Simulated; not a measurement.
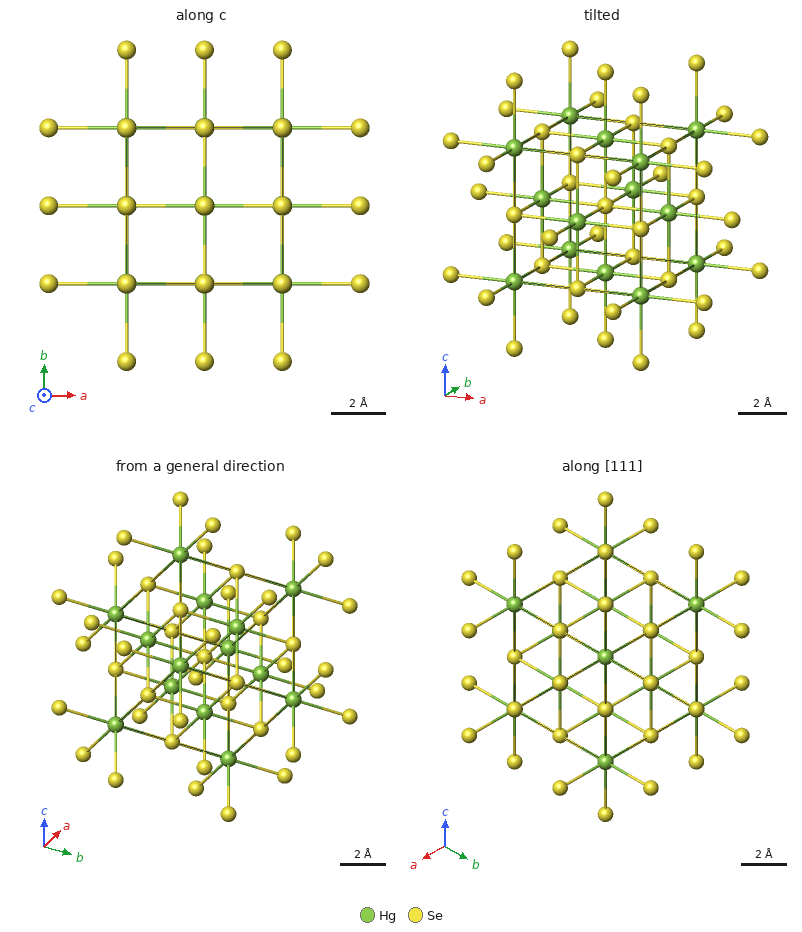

The image is a ball-and-stick drawing of a crystal, viewed along the c axis, slightly off an axis, from a general direction and along [111]. Atoms at the boundary of the conventional unit cell (the box) are drawn once for each face, edge or corner they touch. A few atoms beyond the faces are included.

Lattice parameters: a = 5.81 Å, b = 5.81 Å, c = 5.81 Å, α = 90.00°, β = 90.00°, γ = 90.00°.

The composition is HgSe.

Question: Lattice type?

Answer: Face-centred cubic.

Question: Identify the space group.

Answer: Fm-3m (No. 225), with Hg on 4a and Se on 4b.

Question: Which atoms are bonded to Se?

Answer: Each Se has six Hg in an octahedral arrangement at about 2.9 Å.

The cell started as a structure listed in the Materials Project. Earlier steps of the study may have refined or changed the cell and positions. It was the input of a calculation with the program.

The PBE+D3(BJ) single point behind this (2 atoms in its input) took 0.64 s on one thread (processor not recorded). The command was `dft run input.yaml --threads 1 --pin off --max-ram 1228MiB --backend cpu --events-out ev --progress --plain --runs-dir out`. The program was a development build.
